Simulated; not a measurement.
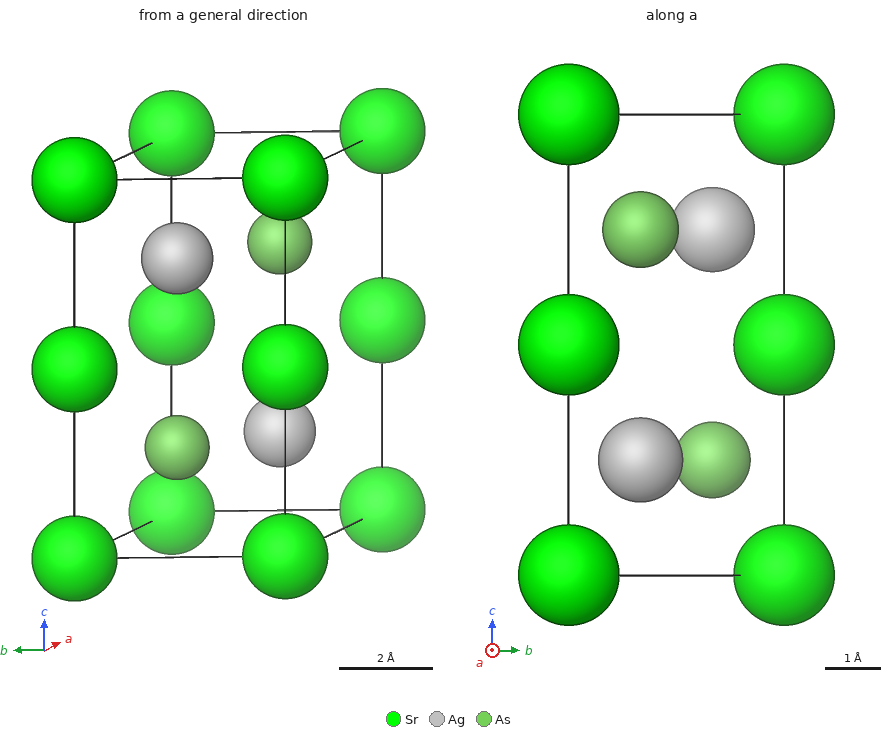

The crystal in a spheres-only representation, seen from a general direction and along the a axis. The conventional unit cell is drawn as a box.

The cell is given by a = 4.57 Å, b = 4.57 Å, c = 8.46 Å, α = 90.00°, β = 90.00°, γ = 120.00°.

Question: Find the formula by counting the atoms in the cell.

Answer: SrAgAs. The cell holds 2 Sr, 2 Ag, 2 As, counting shared atoms by their share.

Question: Space group?

Answer: P6_3/mmc (No. 194), with Sr on 2a, Ag on 2d and As on 2c.

Question: Name the structure type.

Answer: ZrBeSi type.

Starting structure: a structure as deposited in the Crystallography Open Database. Relaxation method: unnamed code, DFT PBE, scalar-relativistic, plane waves, PAW.

Time and hardware: the PBE cell relaxation behind this (6 atoms in its input) needed 57 s (wall time) on one thread (processor not recorded). The program was a development build.
